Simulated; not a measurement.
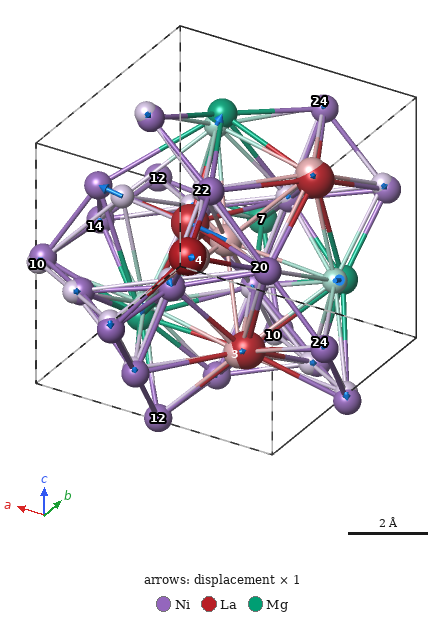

This is a relaxation of a defect cell of composition LaMgNi$_{4}$. The starting structure is drawn faded, the final one solid; blue arrows show the displacements, at their true length.

Style: ball-and-stick. Shown: the cell of the calculation (origin shifted), from a free direction.

Atoms near the defect were shaken at random by about 0.03 Å in each direction, so part of the fall in energy undoes that.

Theory: DFT PBEsol, scalar-relativistic, plane waves, PAW.

Input file:
```yaml
crystal:
  lattice:
    - [7.0271942753, 0.0, 0.0]
    - [0.0, -7.0271942753, 0.0]
    - [0.0, 0.0, -7.0271942753]
  atoms:
    - { symbol: Ni, position: [-0.0034673385, 0.9993716723, 1.0016334846], spin: 2.0 }
    - { symbol: La, position: [0.5, 0.5, 1.0] }
    - { symbol: La, position: [0.5, 1.0, 0.5] }
    - { symbol: La, position: [0.0, 0.5, 0.5] }
    - { symbol: Mg, position: [0.75, 0.75, 0.75] }
    - { symbol: Mg, position: [0.25, 0.25, 0.75] }
    - { symbol: Mg, position: [0.25, 0.75, 0.25] }
    - { symbol: Mg, position: [0.75, 0.25, 0.25] }
    - { symbol: La, position: [0.6255922923, 0.1121062847, 0.8739030692] }
    - { symbol: Ni, position: [0.1227514676, 0.6251469383, 0.8727907088] }
    - { symbol: Ni, position: [0.1220355576, 0.1192358709, 0.3856337309] }
    - { symbol: Ni, position: [0.6234156473, 0.6234156473, 0.3765843527] }
    - { symbol: Ni, position: [0.3774357847, 0.1306800432, 0.1228602411] }
    - { symbol: Ni, position: [0.8683174614, 0.6316213895, 0.1176734263] }
    - { symbol: Ni, position: [0.8758188679, 0.1313700086, 0.627370525] }
    - { symbol: Ni, position: [0.3765843527, 0.6234156473, 0.6234156473] }
    - { symbol: Ni, position: [0.6322278027, 0.8810200081, 0.1273476952] }
    - { symbol: Ni, position: [0.125253082, 0.3776418872, 0.1251153718] }
    - { symbol: Ni, position: [0.127201903, 0.8798811121, 0.6244375885] }
    - { symbol: Ni, position: [0.6234156473, 0.3765843527, 0.6234156473] }
    - { symbol: Ni, position: [0.3721188961, 0.8733438166, 0.8704297546] }
    - { symbol: Ni, position: [0.8811202046, 0.3729836277, 0.8792872291] }
    - { symbol: Ni, position: [0.8734829513, 0.88149447, 0.3803640197] }
    - { symbol: Ni, position: [0.3765843527, 0.3765843527, 0.3765843527] }
basis:
  ecutwfc: 420
  xc_grid: 2
kpoints:
  mp_grid: { grid: [3, 3, 3], shift: [0.0, 0.0, 0.0] }
hamiltonian:
  xc: pbesol
scf:
  occupations: { method: gaussian, width: 0.05 }
  lower_state_search: "off"
output:
  forces: true
  stress: false
  eigenvalues: true
  populations: true
  write_density: true
  write_potential: true
  elf: true
  volumetric_format: npy
magnetization:
  spin_polarized: true
relax:
  adjacent_minimum: "off"
  f_tol: 0.03
  max_steps: 40
```

Command:
```bash
dft run input.yaml --threads 8 --pin off --max-ram 14336MiB --backend cpu --events-out ev --progress --plain --runs-dir out
```

Q: Which element moves most?

A: Lanthanum: up to 1.02 Å, against 0.69 Å for nickel.

Q: What did the optimiser do to the structure, and how much energy did it gain?

A: The atom that moves furthest is La9 (1.02 Å along [3 −1 1]). By element the largest moves are La 1.02 Å, Ni 0.69 Å, Mg 0.59 Å. The cell doesn't change. Among the contacts that change: Mg6–La9 4.577 → 3.304 Å, Mg6–La9 (another image) 2.943 → 4.188 Å, Ni1–Mg7 3.048 → 2.375 Å, La9–Ni21 2.447 → 3.112 Å. New near contacts form, among them: Mg6–La9 (another periodic image) (4.58 → 3.30 Å). Near contacts open, among them: Mg6–La9 (2.94 → 4.19 Å). Over 12 geometry steps the energy falls by 2.100 eV per cell of the calculation. The largest force component goes from 1.8 to 0.0034 eV/Å. The program noted that the starting moments weren't kept.

Limits of the set-up: the periodic images lie only 7.0 Å apart, so the values are limited by the cell's size.

Cost: the PBEsol relaxation behind this (24 atoms in its input) took 38 min on 8 threads of Arm Neoverse V1, with a peak memory of 4.1 GiB. The host was shared with other jobs. The program was a development build.
